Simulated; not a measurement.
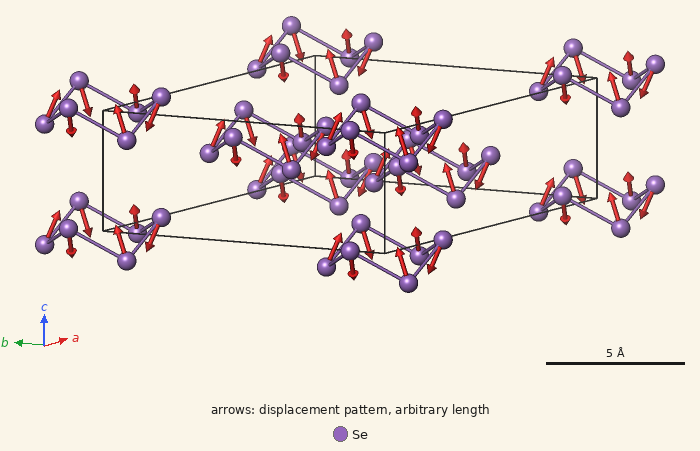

Lattice vibrations of crystalline Se, at the zone centre. The optical levels lie at 90 (×2), 92, 103 (×2), 116 (×2), 118, 154, 180, 184, 197 (×2), 206 (×2) cm⁻¹. One mode is drawn. The red arrows give the relative displacements of the atoms. A ball-and-stick model of the conventional cell (3 times the calculation's cell), seen from a free direction. Lengths and directions refer to the drawn axes.

The calculation used DFT PBEsol, scalar-relativistic, plane waves, PAW. Settings: plane-wave cutoff 420 eV; k-point mesh 6 × 6 × 6; occupations gaussian; smearing width 0.05 eV; no spin polarisation.

Frequencies are those without the non-analytic (LO–TO) term.

Question: To which level does it belong?

Answer: The level at 180 cm⁻¹. This is the A_g mode, optical level 7 of 10, counted from below, Raman-active by symmetry. Atoms of one kind move against one another, with no net shift of their sublattice.

Cost: the PBEsol phonon run behind this needed 3.4 min of wall time on 2 threads of Arm Neoverse V2, with a peak memory of 1 GiB. Command: `dft run input.yaml --threads 2 --pin off --max-ram 5120MiB --backend cpu --events-out ev --progress --plain --runs-dir out`. The host was shared, and the program was a development build.
